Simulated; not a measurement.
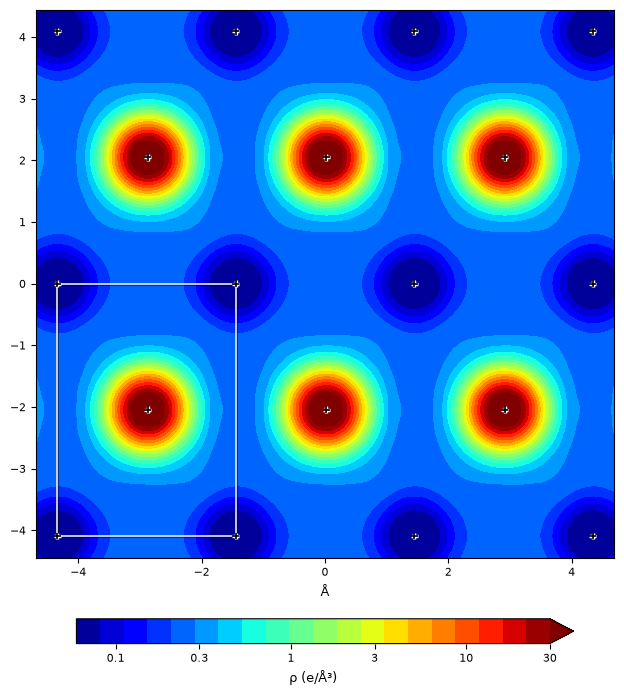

The valence pseudo-density on a plane through atoms (crosses mark nuclei in the plane).

Level of theory: DFT PBE, spin-orbit coupling, plane waves, PAW.

Candidates:
A. AlNi, a = 2.89 Å, b = 2.89 Å, c = 2.89 Å, α = 90.00°, β = 90.00°, γ = 90.00°. Space group P4mm; started from the AlNi prototype; changed on purpose from its base cell (atom 2 (Ni) moved 0.02 A along z); the program warned that a starting moment wasn't kept.
B. NbN, a = 3.02 Å, b = 3.02 Å, c = 5.64 Å, α = 90.00°, β = 90.00°, γ = 120.00°. Space group P6₃/mmc; started from the NbN prototype; changed on purpose from its base cell (volume × 1.040); computed pressure about −11 GPa in this cell; the program warned that a starting moment wasn't kept.
C. Te$_{2}$Mo, a = 3.56 Å, b = 3.56 Å, c = 15.77 Å, α = 90.00°, β = 90.00°, γ = 120.00°. Space group P6₃/mmc; started from the Te2Mo prototype; changed on purpose from its base cell (volume × 1.040); the program warned that a starting moment wasn't kept.

**Which candidate gave the map?**

Candidate A: AlNi on the (110) plane of the conventional cell, which holds Al and Ni. Al–Ni (2.49 Å): ρ is about 0.3 e/Å³ halfway.

Wall-clock times: PBE single point with spin-orbit coupling (2 atoms), 16 s on 4 threads of Intel Xeon Platinum 8259CL (Skylake/Cascade Lake); PBE fixed-volume relaxation with spin-orbit coupling (2 runs, 4 to 6 atoms), 39 s to 3.2 min each on 4 threads of Arm Neoverse V2. Each time covers all that its run computed. The hosts were shared, so the times are rough. The program was a development build.
